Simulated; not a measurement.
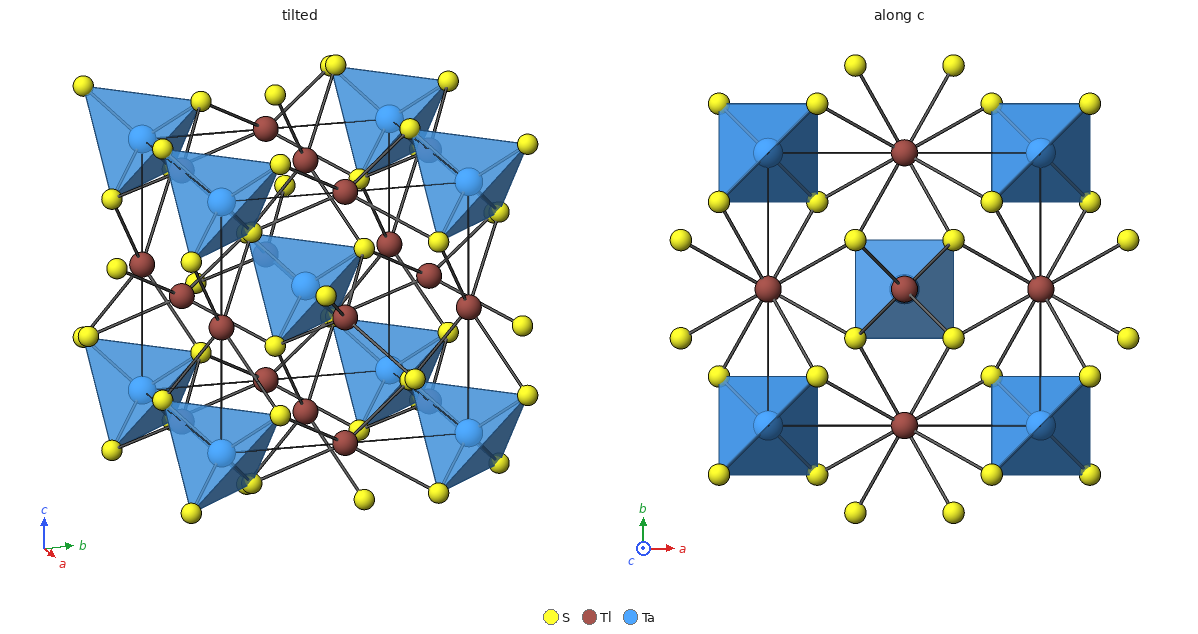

Polyhedral representation of a periodic structure, projected slightly off an axis and along the c axis. One conventional unit cell is framed, with atoms on its boundary repeated. Some atoms of the next cells are drawn as well. Cell: a = 7.76 Å, b = 7.76 Å, c = 7.76 Å, α = 90.00°, β = 90.00°, γ = 90.00°.

What is drawn is a structure as deposited in the Crystallography Open Database, scaled to 103.4 % of the listed volume; it hasn't been relaxed. It went into a calculation with the program.

Q: Explain the picture.

A: It has the composition TaTl$_{3}$S$_{4}$. It is body-centred cubic, space group I-43m (No. 217). The cell holds 16 atoms (2 Ta, 6 Tl, 8 S), Z = 2. The polyhedra are TaS4 tetrahedra; they share no atoms with one another. S is linked to three Tl and one Ta (about 3.2 Å to Tl, 2.4 Å to Ta). Each Tl is bonded to four S at about 3.2 Å. Ta is coordinated by four S in a tetrahedral arrangement at about 2.4 Å. The bonds build a three-dimensional framework.

Level of theory and settings: DFT, PAW plane waves, PBE, a cutoff energy of 420 eV, k-points about 0.23 Å⁻¹ apart, Methfessel-Paxton smearing of 0.1 eV, no spin polarisation.

Q: Is it conducting or gapped at this level?

A: A semiconductor at this level, with a gap of 2.40 eV on the k-mesh.

Q: How charged are the atoms, by the Bader scheme?

A: Ta +1.92 e; Tl +0.59 e; S -0.92 e.

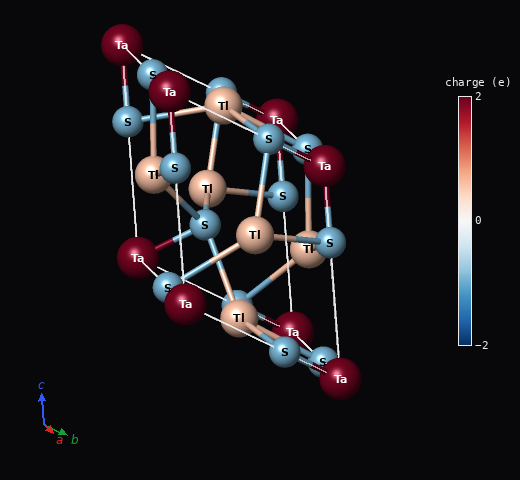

The atoms coloured by those charges. The run's cell of 8 atoms is drawn, so axes and origin can differ from the first picture.

Q: Does this geometry sit at a stationary point of the energy?

A: No. The largest force is 2.06 eV/Å, on S. The pressure is -3.3 GPa, so the cell would contract.

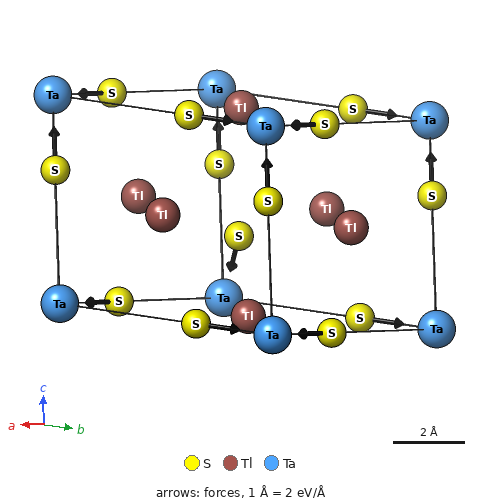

The forces as arrows. The run's cell of 8 atoms is drawn, so axes and origin can differ from the first picture.

Run time: the run behind this (8 atoms in its input) took 70 s (wall time) on one thread (processor not recorded). The program was a development build.
